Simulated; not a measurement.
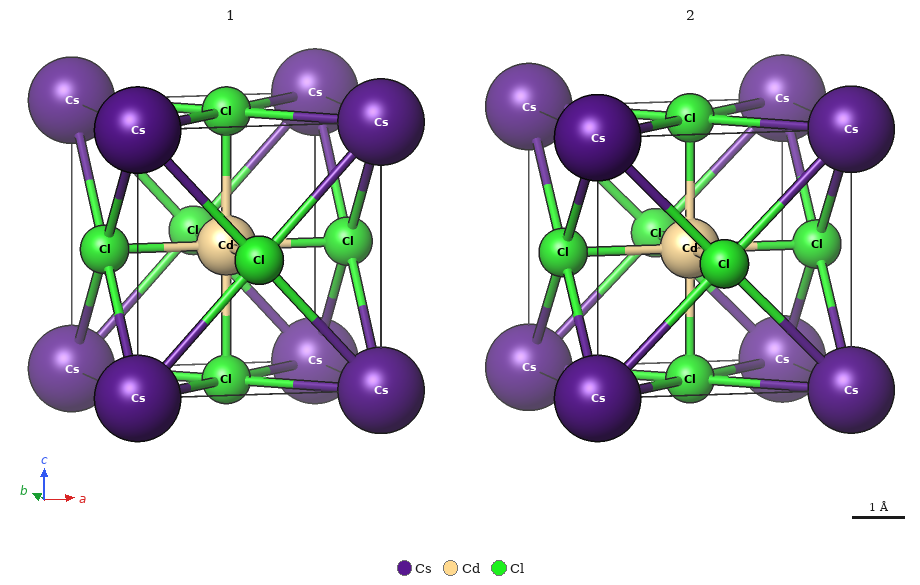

Two geometries of solid CsCdCl₃ (set up in Pm-3m): one is the relaxed structure, the other was perturbed away from it. Style: ball-and-stick. Shown: the cell of the calculation, slightly off an axis.

Theory: DFT LDA, scalar-relativistic, plane waves, PAW. Set-up: plane-wave cutoff 420 eV; k-point mesh 6 × 6 × 6; occupations gaussian; smearing width 0.02 eV; no spin polarisation.

Which one is perturbed?

Structure 1 is the perturbed one. Biaxial strain in the a–b plane, −4.0 %, is applied. The c axis and the atoms are relaxed. Energy change: +27.5 meV per atom. Pressure: 0.0 GPa before, 3.0 GPa after. The principal stresses (compression positive) are 0.0 GPa along c and 4.5 GPa across it. The drawn cell changes as follows: a = b 5.112 → 4.908 Å (−4.0 %), c 5.112 → 5.261 Å (+2.9 %); the volume changes by −5.2 %. The atoms keep their places relative to the cell (all moves are under 0.005 Å). Some distances before and after: Cl–Cs 3.615 → 3.470 to 3.597 Å, Cd–Cl 2.556 → 2.454 to 2.630 Å. The space group (tolerance 0.01 Å) goes from Pm-3m (No. 221) to P4/mmm (No. 123).

Wall time of the runs with 5 atoms in the input, where recorded: LDA single point, 4.8 s; LDA cell relaxation, 36 s. They ran on one thread of Arm Neoverse V1. The times give a sense of scale, and aren't a controlled comparison. The hosts were shared, and the program was a development build.
